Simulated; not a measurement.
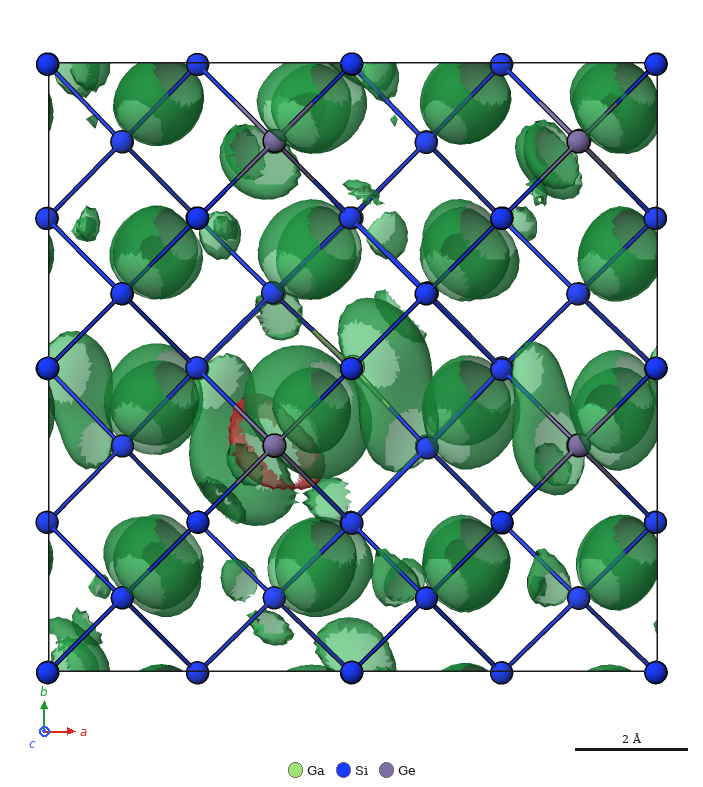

Figure. Ga on a silicon site in Si7Ge (64-site supercell, charge −1 at the neutral defect's positions). Change of density from the neutral defect, for each electron added, positive where density is gained: green surfaces at +0.002 and red ones at −0.002 1/Å³, in the supercell (defect at the centre) seen along the c axis (the regions close to the nuclei are left out). Cores are masked to 0.8 Å (Ga), 0.8 Å (Si) and 0.8 Å (Ge).

Host space group P-43m; k mesh 1×1×1 (Γ alone, too coarse to place levels well against the band edges), Gaussian smearing of 0.05 eV; spin-polarised; the charge is compensated by a uniform background, with no correction for the cell's size. The host cell comes from a database of computed structures, not from a measurement. The defect started at one place with small seeded moments; other sites and spin states weren't tried.

The calculation used an electronic-structure code, DFT PBE, scalar-relativistic, plane waves, PAW.

In a PAW calculation such maps are meaningful between the atoms, not at the nuclei.

> Does the defect hold the charge?

The map is the change of the whole density, so it holds the host's screening as well as the carrier: under 10 % of it stands above the even share that like atoms far from the site hold, and about 10 % lies on the five atoms within 2.5 Å of the site, out of 64.
- Shares are sums over atomic cells sized by the Bader volumes.
- Neither charge state keeps a moment in this calculation; in the one with an odd electron count both spins share partly filled bands, which isn't shown to be the ground state.
- The neutral cell has no gap at its Fermi level: its highest electrons sit in a partly filled band, so moments needn't be whole; PBE's narrow gaps, its spreading of carriers and the small cell can add to this.

Run times: 3.4 min (charged defect), 3.7 s (perfect supercell) and 3.5 min (neutral defect), on 8 threads of Intel(R) Xeon(R) Platinum 8259CL CPU @ 2.50GHz (Skylake/Cascade Lake) (shared host).
